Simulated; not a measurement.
ZrN (slab)

The calculation's input:

```
crystal:
  lattice:
    - [6.4475937667, 0.0, 0.0]
    - [0.0, 6.4475937667, 0.0]
    - [0.0, 0.0, 24.3385372748]
  atoms:
    - { symbol: Zr, position: [0.25, 0.25, 0.328696828] }
    - { symbol: Zr, position: [0.25, 0.75, 0.328696828] }
    - { symbol: Zr, position: [0.75, 0.25, 0.328696828] }
    - { symbol: Zr, position: [0.75, 0.75, 0.328696828] }
    - { symbol: "N", position: [0.5, 0.5, 0.328696828] }
    - { symbol: "N", position: [0.5, 0.0, 0.328696828] }
    - { symbol: "N", position: [0.0, 0.5, 0.328696828] }
    - { symbol: "N", position: [0.0, 0.0, 0.328696828] }
    - { symbol: Zr, position: [0.5006910327, 0.4999375995, 0.4208924372] }
    - { symbol: Zr, position: [0.5007931623, -7.39063e-05, 0.4208435103] }
    - { symbol: Zr, position: [-0.0008062121, 0.4999366004, 0.4207217567] }
    - { symbol: Zr, position: [-0.0009845532, -6.17619e-05, 0.420757315] }
    - { symbol: "N", position: [0.7499433456, 0.7501413993, 0.4188871599] }
    - { symbol: "N", position: [0.7499445592, 0.2497110731, 0.418849274] }
    - { symbol: "N", position: [0.2499111841, 0.7499011703, 0.4192011578] }
    - { symbol: "N", position: [0.2499118141, 0.249965797, 0.4191872432] }
    - { symbol: Zr, position: [0.7502532782, 0.7498669735, 0.5098650964] }
    - { symbol: Zr, position: [0.7503407521, 0.2497620068, 0.5098624468] }
    - { symbol: Zr, position: [0.249152504, 0.7507167193, 0.5092098134] }
    - { symbol: Zr, position: [0.2491432866, 0.2490815592, 0.509190607] }
    - { symbol: "N", position: [2.46608e-05, -0.0001894626, 0.5177661167] }
    - { symbol: "N", position: [0.0003815557, 0.4999059361, 0.516682415] }
    - { symbol: "N", position: [0.4995684372, -0.000142778, 0.5178541904] }
    - { symbol: "N", position: [0.4995716461, 0.4998518154, 0.5176367021] }
basis:
  ecutwfc: 420
kpoints:
  mp_grid: { grid: [3, 3, 1] }
hamiltonian:
  xc: pbe
  dispersion: d3bj
scf:
  occupations: { method: gaussian, width: 0.1 }
output:
  forces: true
  eigenvalues: true
  write_density: true
  volumetric_format: npy
efield:
  axis: 3
  dipole_correction: true
  ramp_width: 0.04
```

Launched as:

```sh
dft run input.yaml --threads 4 --pin off --max-ram 10240MiB --backend cpu --events-out ev --progress --plain --runs-dir out
```

Not relaxed (largest force component 1.3 eV/Å).

Level of theory: DFT PBE+D3(BJ), scalar-relativistic, plane waves, PAW.

**What will maps of the valence pseudo-density show?**

Zr–N (2.20 Å): the density is about 0.56 e/Å³ at the midpoint.
Zr–Zr (3.14 Å): the density is about 0.19 e/Å³ at the midpoint.
Zr–N (2.24 Å): ρ is about 0.52 e/Å³ halfway.
Zr–N (2.28 Å): ρ at the midpoint is about 0.48 e/Å³.

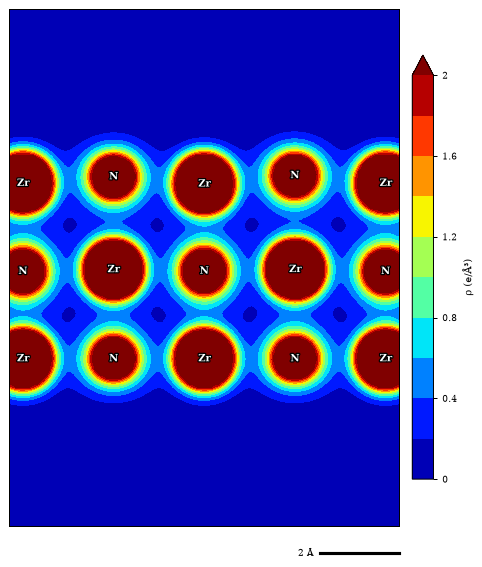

Computed valence pseudo-density on the (11̄0) plane of the calculation cell, a cut from vacuum to vacuum. 

Core electrons are frozen (PAW), and the valence fields are smoothed inside the atomic spheres.

The PBE+D3(BJ) single point behind this (24 atoms in its input) needed 33 s of wall time on 4 threads of Arm Neoverse V1, with a peak memory of 2.4 GiB. The host was shared with other jobs. The program was a development build.
